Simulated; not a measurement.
## NaB₁₆N₁₆ (charge +1): nudged elastic band (part 1 of 3)

System: NaB₁₆N₁₆ (defect cell, 33 atoms in the cell, total charge +1).
Method: DFT PBE+D3(BJ), scalar-relativistic, plane waves, PAW, no spin polarisation.

The structure derives from a Materials Project entry. It belongs to a series of runs on one base structure; here: climbing-image band for the jump of Na by 2.49 A.

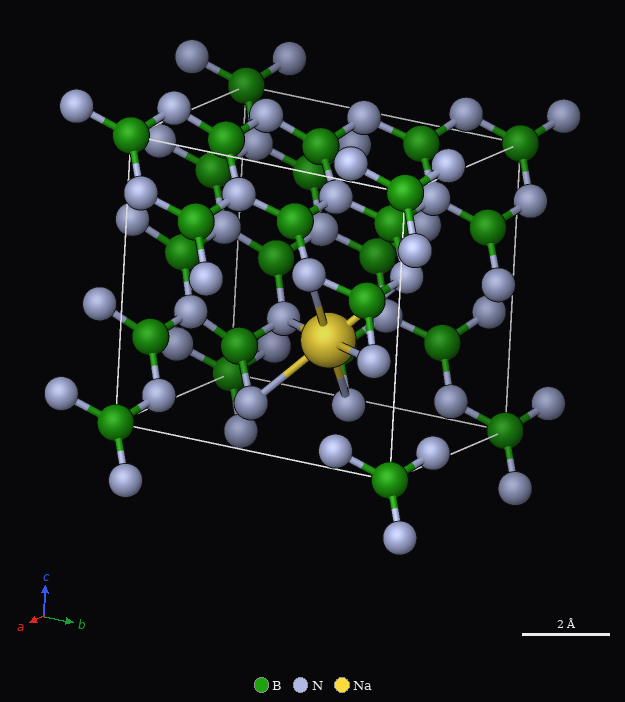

**Figure 1.** The structure as given in the input (ball-and-stick view of the cell of the calculation, seen slightly off an axis; bonded neighbours outside the cell are drawn too). An atom can appear more than once, as a periodic image.

### Summary

```tsv
quantity	value
outcome	converged
highest image above the start	0.136 eV
highest image above the end	0.136 eV
electrons treated	136
hardware	4 threads of Intel Xeon (Granite Rapids), 32 GiB of memory available, shared host
wall time	2.9 min (CPU time 7.2 min)
peak memory	1.5 GiB
```

### Remarks

The cell is charged and computed with a neutralising background, so its energy and pressure depend on the cell and aren't those of a real crystal. The order of the saddle point was not checked.

### Input
```yaml
crystal:
  lattice:
    - [-5.0122276282, 2.8938109704, 3.2948837601]
    - [0.0, -5.7876219408, 3.29488376]
    - [5.0122276282, 2.8938109704, 3.2948837601]
  atoms:
    - { symbol: B, position: [0.238229617, 0.7393614231, 0.988019365] }
    - { symbol: B, position: [0.471143201, 0.4709708998, 0.9659563405] }
    - { symbol: B, position: [0.7398309057, 0.2384196927, 0.9883737832] }
    - { symbol: B, position: [1.0120514247, 0.761411555, 0.2604318182] }
    - { symbol: B, position: [1.0006879048, 1.0005359149, 1.0007003433] }
    - { symbol: B, position: [0.2153684822, 0.4701980724, 0.2201626385] }
    - { symbol: B, position: [0.4707859625, 0.2156235464, 0.2205502495] }
    - { symbol: B, position: [0.8019698347, 0.8017481868, 0.5516269818] }
    - { symbol: B, position: [0.7618677461, 1.0121566239, 0.2607157695] }
    - { symbol: B, position: [1.0121497887, 0.5106019645, 0.5114710418] }
    - { symbol: B, position: [0.2380355209, 0.2378909589, 0.4891476495] }
    - { symbol: B, position: [0.5114684016, 0.7623151242, 0.7627696014] }
    - { symbol: B, position: [0.511146181, 1.012450012, 0.511912516] }
    - { symbol: B, position: [0.7623192369, 0.5112008092, 0.7626038554] }
    - { symbol: B, position: [1.0008009283, 0.2508586553, 0.7505948913] }
    - { symbol: B, position: [0.2510883186, 1.0007554533, 0.7507021849] }
    - { symbol: "N", position: [0.5804523172, 0.0793489544, 0.3302732991] }
    - { symbol: "N", position: [0.8648543424, 0.8646353469, 0.3639254272] }
    - { symbol: "N", position: [0.0790600002, 0.5798618099, 0.3298268949] }
    - { symbol: "N", position: [0.3331493031, 0.0827690686, 0.5824882649] }
    - { symbol: "N", position: [0.3032691799, 0.3030934899, 0.3037858741] }
    - { symbol: "N", position: [0.6146975159, 0.86528198, 0.6151978946] }
    - { symbol: "N", position: [0.8651683217, 0.6142728594, 0.6148815907] }
    - { symbol: "N", position: [0.0794555695, 0.0793187478, 0.82926077] }
    - { symbol: "N", position: [0.0825990595, 0.3327224381, 0.5821853544] }
    - { symbol: "N", position: [0.3333580552, 0.8327484736, 0.8329358427] }
    - { symbol: "N", position: [0.5809735304, 0.5808409879, 0.829881782] }
    - { symbol: "N", position: [0.8325995933, 0.0826613311, 0.0828802633] }
    - { symbol: "N", position: [0.8328713184, 0.3331924604, 0.832904515] }
    - { symbol: "N", position: [0.0825194986, 0.8321642248, 0.0825906484] }
    - { symbol: "N", position: [0.3035676253, 0.5541001301, 0.0533513254] }
    - { symbol: "N", position: [0.5546488893, 0.3038313446, 0.0537846949] }
    - { symbol: Na, position: [0.5796688531, 0.5806638991, 0.3316739023] }
total_charge: 1
basis:
  ecutwfc: 420
  xc_grid: 2
kpoints:
  mp_grid: { grid: [2, 2, 2], shift: [0.5, 0.5, 0.5] }
hamiltonian:
  xc: pbe
  dispersion: d3bj
scf:
  occupations: { method: gaussian, width: 0.02 }
output:
  forces: true
neb:
  images: 5
  f_tol: 0.05
  max_iterations: 70
  order_check: false
  final_atoms:
    - { symbol: B, position: [0.2508586553, 0.7505948913, 1.0008009283] }
    - { symbol: B, position: [0.5106019645, 0.5114710418, 1.0121497887] }
    - { symbol: B, position: [0.761411555, 0.2604318182, 1.0120514247] }
    - { symbol: B, position: [1.0007554533, 0.7507021849, 0.2510883186] }
    - { symbol: B, position: [1.0005359149, 1.0007003433, 1.0006879048] }
    - { symbol: B, position: [0.2378909589, 0.4891476495, 0.2380355209] }
    - { symbol: B, position: [0.4701980724, 0.2201626385, 0.2153684822] }
    - { symbol: B, position: [0.7623151242, 0.7627696014, 0.5114684016] }
    - { symbol: B, position: [0.7393614231, 0.988019365, 0.238229617] }
    - { symbol: B, position: [1.012450012, 0.511912516, 0.511146181] }
    - { symbol: B, position: [0.2156235464, 0.2205502495, 0.4707859625] }
    - { symbol: B, position: [0.5112008092, 0.7626038554, 0.7623192369] }
    - { symbol: B, position: [0.4709708998, 0.9659563405, 0.471143201] }
    - { symbol: B, position: [0.8017481868, 0.5516269818, 0.8019698347] }
    - { symbol: B, position: [1.0121566239, 0.2607157695, 0.7618677461] }
    - { symbol: B, position: [0.2384196927, 0.9883737832, 0.7398309057] }
    - { symbol: "N", position: [0.5541001301, 0.0533513254, 0.3035676253] }
    - { symbol: "N", position: [0.8327484736, 0.8329358427, 0.3333580552] }
    - { symbol: "N", position: [0.0827690686, 0.5824882649, 0.3331493031] }
    - { symbol: "N", position: [0.3038313446, 0.0537846949, 0.5546488893] }
    - { symbol: "N", position: [0.3030934899, 0.3037858741, 0.3032691799] }
    - { symbol: "N", position: [0.5808409879, 0.829881782, 0.5809735304] }
    - { symbol: "N", position: [0.86528198, 0.6151978946, 0.6146975159] }
    - { symbol: "N", position: [0.0826613311, 0.0828802633, 0.8325995933] }
    - { symbol: "N", position: [0.0793489544, 0.3302732991, 0.5804523172] }
    - { symbol: "N", position: [0.3331924604, 0.832904515, 0.8328713184] }
    - { symbol: "N", position: [0.6142728594, 0.6148815907, 0.8651683217] }
    - { symbol: "N", position: [0.8321642248, 0.0825906484, 0.0825194986] }
    - { symbol: "N", position: [0.8646353469, 0.3639254272, 0.8648543424] }
    - { symbol: "N", position: [0.0793187478, 0.82926077, 0.0794555695] }
    - { symbol: "N", position: [0.3327224381, 0.5821853544, 0.0825990595] }
    - { symbol: "N", position: [0.5798618099, 0.3298268949, 0.0790600002] }
    - { symbol: Na, position: [0.5806638991, 0.3316739023, 0.5796688531] }
```

Command:
```bash
dft run input.yaml --threads 4 --pin off --max-ram 10240MiB --backend cpu --events-out ev --progress --plain --runs-dir out
```

### Log
```
Warning: neb: disabling space-group detection — the band's intermediate images generally break the endpoint symmetry, so no spatial operation reduces the k-mesh or symmetrises the density, except that a semilocal band can use its path's symmetry ahead of convergence; time reversal is kept, so that k and −k are solved as one point where they differ and the mesh holds both, and exact exchange and, on two spinor components, a DFT+U term hold to it where the run has them: on two components no moment then forms, and a state that bears one, which a typed moment (crystal.atoms[].spin; refused beside efield: under a hybrid functional) reaches, can lie lower, under hf by electronvolts; crystal.symmetry.detect: false (a key that needs symmetry detection or time reversal refuses this as the deck is read) with time_reversal: false beside it drops time reversal too
Engine: dft, x86_64-unknown-linux-gnu
Pseudopotentials: kind: paw
Pseudopotential: B, paw, valence charge 3, recommended cutoff 420 eV (normal), B.paw
Pseudopotential: N, paw, valence charge 5, recommended cutoff 420 eV (normal), N.paw
Pseudopotential: Na, paw, valence charge 9, recommended cutoff 420 eV (normal), Na.paw
Functional definition: PBE
  parameter kappa = 0.804
  parameter beta = 0.06672455060314922
  exchange = pbe_x(kappa = kappa, mu = beta*pi^2/3)
  correlation = pbe_c(beta = beta)
parallel-image band execution: 4 concurrent image workers
NEB image 0
Crystal: 33 atoms, lattice volume = 286.743 Å³
Basis set: ecut = 420 eV, 5603 PW (Γ), exchange–correlation on 90×90×90 points (8 copies of the dense FFT grid, shifted against one another)
Bands: 101, of which v1, the nominal top of the filled ones, is band 68 counted from 1 (67 counted from 0)
Symmetry: 1 space group operations
k-points: 4 of 8 (time reversal used)
Non-local potential: B, projectors of the file, l = 0: 2, l = 1: 2, l = 2: 1
Non-local potential: N, projectors of the file, l = 0: 2, l = 1: 2, l = 2: 1
Non-local potential: Na, projectors of the file, l = 0: 3, l = 1: 2, l = 2: 1
PAW form: soft (Blöchl's): semilocal exchange-correlation on the pseudo side does not see the compensation charge
PAW one-centre angular grid: B, 110 points (default); XC on 64 Gauss nodes
PAW one-centre angular grid: N, 110 points (default); XC on 64 Gauss nodes
PAW one-centre angular grid: Na, 110 points (default); XC on 64 Gauss nodes
Initial density: superposition of atomic densities (neutral atoms scaled as one to the charged cell's electrons: chi_scale 0, normalization atom), corrected by the library's trained network
Initial wavefunctions: pseudopotential atomic-orbital guess
Functional: x = pbe(κ = 0.804, μ = 0.2195149727645171), c = pbe(β = 0.06672455060314922)
SCF iter   1: F=—  HF=-10176.476325 eV  |F-HF|=—  |Δ(HF+E_count)|=         —  Δρ=1.07e-2  dr2=3.06e-1  ethr=1.77e-3  ⟨swp⟩=6.0  Hψ=1806  notcnv=0  defer=53
preconditioner: auto → Resta (q_TF=auto, 2.409 Å⁻¹)  ε∞=3.4  [insulator: Δε(μ)=4.760 eV  Ē_g=16.494 eV  σ=0.020 eV  W_gap=1.00  n_scr=74 (ndim 8)  ℏωp=25.4 eV  f_vac=0.018  D(μ)=0.00/eV (n_scr^D=0)  ε∞_Penn≈3.4]
SCF iter   2: F=—  HF=-10176.385162 eV  |F-HF|=—  |Δ(HF+E_count)|=   9.12e-2  Δρ=3.24e-3  dr2=3.69e-2  ethr=2.25e-4  ⟨swp⟩=2.0  Hψ=773  notcnv=0  defer=99
SCF iter   3: F=—  HF=-10176.376001 eV  |F-HF|=—  |Δ(HF+E_count)|=   9.16e-3  Δρ=1.33e-3  dr2=7.89e-3  ethr=2.71e-5  ⟨swp⟩=2.0  Hψ=606  notcnv=0  defer=99
SCF iter   4: F=—  HF=-10176.373384 eV  |F-HF|=—  |Δ(HF+E_count)|=   2.62e-3  Δρ=2.56e-4  dr2=2.47e-4  ethr=5.80e-6  ⟨swp⟩=2.0  Hψ=607  notcnv=0  defer=99
SCF iter   5: F=—  HF=-10176.373394 eV  |F-HF|=—  |Δ(HF+E_count)|=   9.93e-6  Δρ=1.22e-4  dr2=3.11e-5  ethr=1.82e-7  ⟨swp⟩=2.0  Hψ=574  notcnv=0  defer=99
SCF iter   6: F=—  HF=-10176.373342 eV  |F-HF|=—  |Δ(HF+E_count)|=   5.22e-5  Δρ=1.93e-5  dr2=1.12e-6  ethr=2.28e-8  ⟨swp⟩=2.0  Hψ=652  notcnv=0  defer=99
SCF iter   7: F=—  HF=-10176.373343 eV  |F-HF|=—  |Δ(HF+E_count)|=   1.64e-6  Δρ=1.07e-5  dr2=3.17e-7  ethr=7.35e-11  ⟨swp⟩=5.0  Hψ=1326  notcnv=0
SCF iter   8: F=-10176.373343 eV  HF=-10176.373344 eV  |F-HF|=1.19e-8  |Δ(HF+E_count)|=   6.53e-8  Δρ=4.05e-6  dr2=4.61e-8  ethr=7.35e-11  ⟨swp⟩=4.0  Hψ=1206  notcnv=0
SCF 1 converged in 8 iterations: F = -10176.373343 eV  dr2 = 4.61e-8
  greatest PAW one-centre occupation: 0.999 electrons in one spin orbital (limit 2), on the Na atom at site 32 (counted from 0), in its partial waves of l = 0
NSCF: frozen V_eff on 4 k-points
NEB image 6
SCF iter   1: F=—  HF=-10176.476327 eV  |F-HF|=—  |Δ(HF+E_count)|=         —  Δρ=1.07e-2  dr2=3.06e-1  ethr=1.77e-3  ⟨swp⟩=6.0  Hψ=1807  notcnv=0  defer=59
preconditioner: auto → Resta (q_TF=auto, 2.409 Å⁻¹)  ε∞=3.4  [insulator: Δε(μ)=4.760 eV  Ē_g=16.495 eV  σ=0.020 eV  W_gap=1.00  n_scr=74 (ndim 8)  ℏωp=25.4 eV  f_vac=0.018  D(μ)=0.00/eV (n_scr^D=0)  ε∞_Penn≈3.4]
SCF iter   2: F=—  HF=-10176.385169 eV  |F-HF|=—  |Δ(HF+E_count)|=   9.12e-2  Δρ=3.24e-3  dr2=3.69e-2  ethr=2.25e-4  ⟨swp⟩=2.0  Hψ=773  notcnv=0  defer=99
SCF iter   3: F=—  HF=-10176.375993 eV  |F-HF|=—  |Δ(HF+E_count)|=   9.18e-3  Δρ=1.33e-3  dr2=7.89e-3  ethr=2.71e-5  ⟨swp⟩=2.0  Hψ=606  notcnv=0  defer=99
SCF iter   4: F=—  HF=-10176.373378 eV  |F-HF|=—  |Δ(HF+E_count)|=   2.62e-3  Δρ=2.56e-4  dr2=2.47e-4  ethr=5.80e-6  ⟨swp⟩=2.0  Hψ=607  notcnv=0  defer=99
SCF iter   5: F=—  HF=-10176.373382 eV  |F-HF|=—  |Δ(HF+E_count)|=   4.11e-6  Δρ=1.22e-4  dr2=3.12e-5  ethr=1.82e-7  ⟨swp⟩=2.0  Hψ=574  notcnv=0  defer=99
SCF iter   6: F=—  HF=-10176.373342 eV  |F-HF|=—  |Δ(HF+E_count)|=   4.03e-5  Δρ=2.01e-5  dr2=1.21e-6  ethr=2.30e-8  ⟨swp⟩=2.0  Hψ=652  notcnv=0  defer=99
SCF iter   7: F=—  HF=-10176.373343 eV  |F-HF|=—  |Δ(HF+E_count)|=   1.63e-6  Δρ=1.18e-5  dr2=3.76e-7  ethr=8.91e-10  ⟨swp⟩=2.0  Hψ=569  notcnv=0  defer=99
SCF iter   8: F=-10176.373344 eV  HF=-10176.373344 eV  |F-HF|=1.79e-9  |Δ(HF+E_count)|=   6.12e-8  Δρ=3.71e-6  dr2=3.98e-8  ethr=7.35e-11  ⟨swp⟩=3.0  Hψ=1289  notcnv=0
SCF 2 converged in 8 iterations: F = -10176.373344 eV  dr2 = 3.98e-8
[... from here on the iterations of each SCF are left out, up to the last one ...]
NSCF: frozen V_eff on 4 k-points
NEB end point (image 0): max|allowed force component| = 1.079e-2 eV/Å (the criterion of neb.relax_end_points is 1.000e-2)
NEB end point (image 6): max|allowed force component| = 1.079e-2 eV/Å (the criterion of neb.relax_end_points is 1.000e-2)
NEB image 1
preconditioner: auto → Resta (q_TF=auto, 2.409 Å⁻¹)  ε∞=3.4  [insulator: Δε(μ)=4.744 eV  Ē_g=16.522 eV  σ=0.020 eV  W_gap=1.00  n_scr=74 (ndim 8)  ℏωp=25.4 eV  f_vac=0.015  D(μ)=0.00/eV (n_scr^D=0)  ε∞_Penn≈3.4]
SCF 3 converged in 8 iterations: F = -10176.214582 eV  dr2 = 2.75e-8
NEB image 2
preconditioner: auto → Resta (q_TF=auto, 2.409 Å⁻¹)  ε∞=3.4  [insulator: Δε(μ)=4.759 eV  Ē_g=16.533 eV  σ=0.020 eV  W_gap=1.00  n_scr=74 (ndim 8)  ℏωp=25.4 eV  f_vac=0.012  D(μ)=0.00/eV (n_scr^D=0)  ε∞_Penn≈3.4]
SCF 4 converged in 8 iterations: F = -10175.924246 eV  dr2 = 3.16e-8
NEB image 3
preconditioner: auto → Resta (q_TF=auto, 2.409 Å⁻¹)  ε∞=3.4  [insulator: Δε(μ)=4.800 eV  Ē_g=16.535 eV  σ=0.020 eV  W_gap=1.00  n_scr=74 (ndim 8)  ℏωp=25.4 eV  f_vac=0.011  D(μ)=0.00/eV (n_scr^D=0)  ε∞_Penn≈3.4]
SCF 5 converged in 8 iterations: F = -10175.792967 eV  dr2 = 2.89e-8
NEB image 4
preconditioner: auto → Resta (q_TF=auto, 2.409 Å⁻¹)  ε∞=3.4  [insulator: Δε(μ)=4.759 eV  Ē_g=16.534 eV  σ=0.020 eV  W_gap=1.00  n_scr=74 (ndim 8)  ℏωp=25.4 eV  f_vac=0.012  D(μ)=0.00/eV (n_scr^D=0)  ε∞_Penn≈3.4]
SCF 6 converged in 8 iterations: F = -10175.922804 eV  dr2 = 3.17e-8
NEB image 5
preconditioner: auto → Resta (q_TF=auto, 2.409 Å⁻¹)  ε∞=3.4  [insulator: Δε(μ)=4.743 eV  Ē_g=16.523 eV  σ=0.020 eV  W_gap=1.00  n_scr=74 (ndim 8)  ℏωp=25.4 eV  f_vac=0.015  D(μ)=0.00/eV (n_scr^D=0)  ε∞_Penn≈3.4]
SCF 7 converged in 8 iterations: F = -10176.213300 eV  dr2 = 2.77e-8
NEB iter   1: max|band force component| = 1.897e0 eV/Å  barrier→ = 0.5804 eV  barrier← = 0.5804 eV  Δτ_max = 0.0955 Å  (56 SCF iters)
NEB image 1
Initial density: handed on by an earlier stage of this run
Initial wavefunctions: those handed on with the density
preconditioner: auto → Resta (q_TF=auto, 2.409 Å⁻¹)  ε∞=3.4  [insulator: Δε(μ)=4.655 eV  Ē_g=16.395 eV  σ=0.020 eV  W_gap=1.00  n_scr=74 (ndim 8)  ℏωp=25.4 eV  f_vac=0.020  D(μ)=0.00/eV (n_scr^D=0)  ε∞_Penn≈3.4]
SCF 8 converged in 7 iterations: F = -10176.287576 eV  dr2 = 7.33e-8
NEB image 2
preconditioner: auto → Resta (q_TF=auto, 2.409 Å⁻¹)  ε∞=3.4  [insulator: Δε(μ)=4.643 eV  Ē_g=16.395 eV  σ=0.020 eV  W_gap=1.00  n_scr=74 (ndim 8)  ℏωp=25.4 eV  f_vac=0.019  D(μ)=0.00/eV (n_scr^D=0)  ε∞_Penn≈3.4]
SCF 9 converged in 8 iterations: F = -10176.120509 eV  dr2 = 6.83e-9
NEB image 3
preconditioner: auto → Resta (q_TF=auto, 2.409 Å⁻¹)  ε∞=3.4  [insulator: Δε(μ)=4.671 eV  Ē_g=16.394 eV  σ=0.020 eV  W_gap=1.00  n_scr=74 (ndim 8)  ℏωp=25.4 eV  f_vac=0.019  D(μ)=0.00/eV (n_scr^D=0)  ε∞_Penn≈3.4]
SCF 10 converged in 8 iterations: F = -10176.049244 eV  dr2 = 9.92e-9
NEB image 4
SCF 11 converged in 8 iterations: F = -10176.118580 eV  dr2 = 6.77e-9
NEB image 5
preconditioner: auto → Resta (q_TF=auto, 2.409 Å⁻¹)  ε∞=3.4  [insulator: Δε(μ)=4.653 eV  Ē_g=16.395 eV  σ=0.020 eV  W_gap=1.00  n_scr=74 (ndim 8)  ℏωp=25.4 eV  f_vac=0.020  D(μ)=0.00/eV (n_scr^D=0)  ε∞_Penn≈3.4]
SCF 12 converged in 7 iterations: F = -10176.285656 eV  dr2 = 7.28e-8
NEB iter   2: max|band force component| = 8.718e-1 eV/Å  barrier→ = 0.3241 eV  barrier← = 0.3241 eV  Δτ_max = 0.0854 Å  (38 SCF iters)
[... from here on the SCF iterations and repeated set-up lines of each step are left out, up to the last step ...]
NEB image 1
SCF 13 converged in 7 iterations: F = -10176.308734 eV  dr2 = 3.83e-8
NEB image 2
SCF 14 converged in 7 iterations: F = -10176.187938 eV  dr2 = 8.33e-8
NEB image 3
SCF 15 converged in 8 iterations: F = -10176.146911 eV  dr2 = 6.93e-9
NEB image 4
SCF 16 converged in 7 iterations: F = -10176.185817 eV  dr2 = 8.33e-8
NEB image 5
SCF 17 converged in 7 iterations: F = -10176.306598 eV  dr2 = 3.80e-8
NEB iter   3: max|band force component| = 2.622e-1 eV/Å  barrier→ = 0.2264 eV  barrier← = 0.2264 eV  CI = image 3  Δτ_max = 0.0361 Å  (36 SCF iters)
NEB image 1
SCF 18 converged in 6 iterations: F = -10176.310132 eV  dr2 = 6.82e-9
NEB image 2
SCF 19 converged in 6 iterations: F = -10176.196038 eV  dr2 = 5.47e-8
NEB image 3
SCF 20 converged in 6 iterations: F = -10176.163942 eV  dr2 = 8.48e-8
NEB image 4
SCF 21 converged in 6 iterations: F = -10176.194478 eV  dr2 = 5.88e-8
NEB image 5
SCF 22 converged in 6 iterations: F = -10176.308262 eV  dr2 = 7.52e-9
NEB iter   4: max|band force component| = 1.929e-1 eV/Å  barrier→ = 0.2094 eV  barrier← = 0.2094 eV  CI = image 3  Δτ_max = 0.1513 Å  (30 SCF iters)
NEB image 1
SCF 23 converged in 6 iterations: F = -10176.309438 eV  dr2 = 2.12e-8
NEB image 2
SCF 24 converged in 7 iterations: F = -10176.203370 eV  dr2 = 2.32e-8
NEB image 3
SCF 25 converged in 8 iterations: F = -10176.196757 eV  dr2 = 1.62e-8
NEB image 4
SCF 26 converged in 7 iterations: F = -10176.201764 eV  dr2 = 2.58e-8
NEB image 5
SCF 27 converged in 6 iterations: F = -10176.307145 eV  dr2 = 2.88e-8
NEB iter   5: max|band force component| = 1.635e-1 eV/Å  barrier→ = 0.1766 eV  barrier← = 0.1766 eV  CI = image 3  Δτ_max = 0.1981 Å  (34 SCF iters)
NEB image 1
SCF 28 converged in 7 iterations: F = -10176.297558 eV  dr2 = 5.01e-8
NEB image 2
SCF 29 converged in 8 iterations: F = -10176.216063 eV  dr2 = 3.87e-8
NEB image 3
SCF 30 converged in 8 iterations: F = -10176.222246 eV  dr2 = 4.53e-8
NEB image 4
SCF 31 converged in 8 iterations: F = -10176.230712 eV  dr2 = 3.66e-8
NEB image 5
SCF 32 converged in 7 iterations: F = -10176.315793 eV  dr2 = 1.38e-8
NEB iter   6: max|band force component| = 4.794e-1 eV/Å  barrier→ = 0.1573 eV  barrier← = 0.1573 eV  CI = image 2  Δτ_max = 0.1469 Å  (38 SCF iters)
```
